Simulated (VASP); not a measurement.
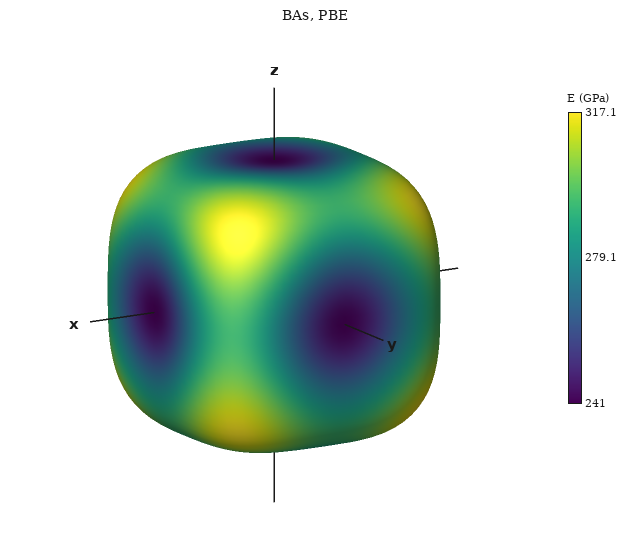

The figure shows the Young's modulus as a surface whose radius and colour give its value in each direction for BAs, space group F-43m (No. 216).

Structure:
```yaml
crystal:
  lattice:
    - [0.00000, 2.40817, 2.40817]
    - [2.40817, 0.00000, 2.40817]
    - [2.40817, 2.40817, 0.00000]
  atoms:
    - { symbol: B, position: [0.00000, 0.00000, 0.00000] }
    - { symbol: As, position: [0.25000, 0.25000, 0.25000] }
```

Method: plane-wave DFT, no spin polarisation; elastic constants in Voigt order on the axes of the given cell (VASP 6.6.1). Level: PBE.

```
       setting                                 value
        k mesh                              10×10×10
   occupations                              Gaussian
smearing width                               0.03 eV
    potentials  VASP PAW PBE potentials, recommended
   wave cutoff                                600 eV
       read at                         relaxed atoms
```

The cell shown is the relaxed one, at which the result was read.

Question: Between which limits does E lie over all directions?

Answer: Over all directions E runs from 241 to 317 GPa, a ratio of 1.32.

Question: What is E along the Cartesian axes and along their diagonal?

Answer: E is 241 GPa along x, y and z alike, and 317 GPa along the body diagonal x + y + z.

Run time: the PBE elastic-constant run behind this (2 atoms in its input) took 7.2 min of wall time on one MPI rank of Intel Xeon Platinum 8259CL (Skylake/Cascade Lake). Launch command: `mpirun -np 1 vasp_std > vasp.out`. The host was shared with other jobs, which can slow a run.
